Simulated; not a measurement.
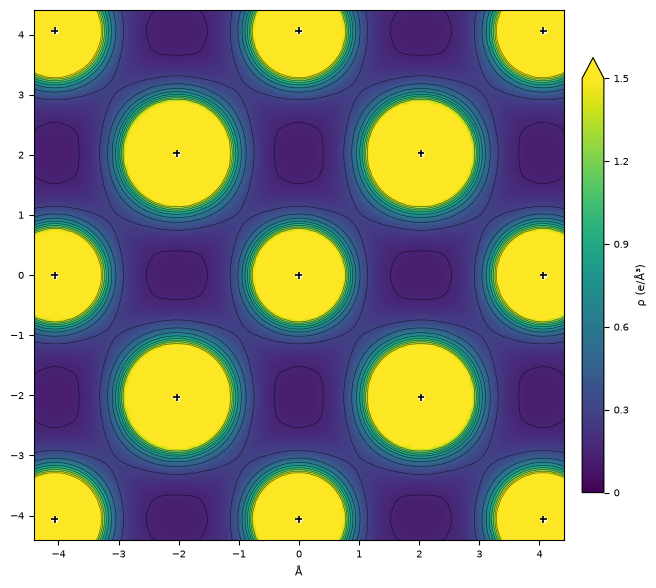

The valence charge density (pseudo) on a plane through atoms (crosses mark nuclei in the plane).

Computed with DFT PBE, spin-orbit coupling, plane waves, PAW.

Candidates:
A. LuH$_{2}$, a = 5.08 Å, b = 5.08 Å, c = 5.08 Å, α = 90.00°, β = 90.00°, γ = 90.00°. Space group Fm-3m; started from the fluorite prototype; changed on purpose from its base cell (volume × 1.040); computed pressure about −3 GPa in this cell.
B. SnPt$_{3}$, a = 4.06 Å, b = 4.06 Å, c = 4.06 Å, α = 90.00°, β = 90.00°, γ = 90.00°. Space group Pm-3m; started from the SnPt3 prototype.

Which system is this?

Candidate B: SnPt$_{3}$ on the (100) plane of the conventional cell, which holds Sn and Pt. Sn–Pt (2.87 Å): the density is about 0.3 e/Å³ at the midpoint.

Timing: of two timed runs behind this (PBE single point with spin-orbit coupling; inputs of 3 to 4 atoms), the shorter needed 2.1 s of wall time and the longer 6.6 s, on 4 threads of AMD EPYC 9R45 (Zen 5). The hosts were shared, and the program was a development build.
